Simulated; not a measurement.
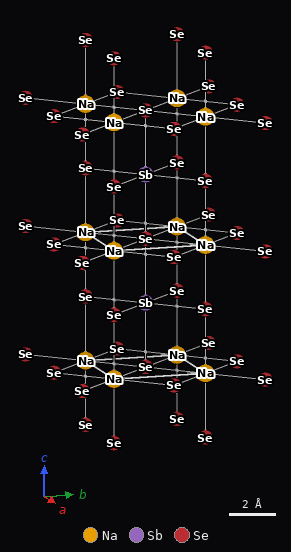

Reference structure: a symmetric starting cell of NaSbSe2. Style: ball-and-stick. Shown: the cell of the calculation, repeated 1 × 1 × 2 with one cell outlined, slightly off an axis.

Theory: DFT LDA, scalar-relativistic, plane waves, PAW. Set-up: plane-wave cutoff 420 eV; k-point mesh 10 × 10 × 8; occupations gaussian; smearing width 0.1 eV; no spin polarisation.

The variant: All lengths are scaled by −1.9 % (volume −5.6 %), the atoms keeping their fractional coordinates. No relaxation follows. The starting cell wasn't computed here and needn't be at equilibrium, so pressure and forces aren't due to the change alone.

Predict the response.

Among the bonded contacts that change: Sb–Se 2.957 → 2.901 Å, Na–Se 2.957 → 2.901 Å, Na–Se 2.857 → 2.803 Å, Sb–Se 2.857 → 2.803 Å. The space group stays P4/mmm (No. 123). The pressure is −1.1 GPa (not all of it need come from the change, since the unchanged cell can be under pressure at this level too). The principal stresses (compression positive) are −1.3 GPa along c and −1.0 GPa across it. All forces vanish by symmetry.

The changed structure in the same view:

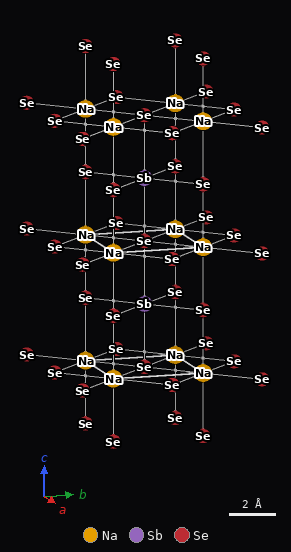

Time and hardware: the LDA single point behind this (4 atoms in its input) took 29 s (wall time) on one thread (processor not recorded). Launch command: `dft run input.yaml --threads 1 --pin off --max-ram 1331MiB --backend cpu --events-out ev --progress --plain --runs-dir out`. The program was a development build.
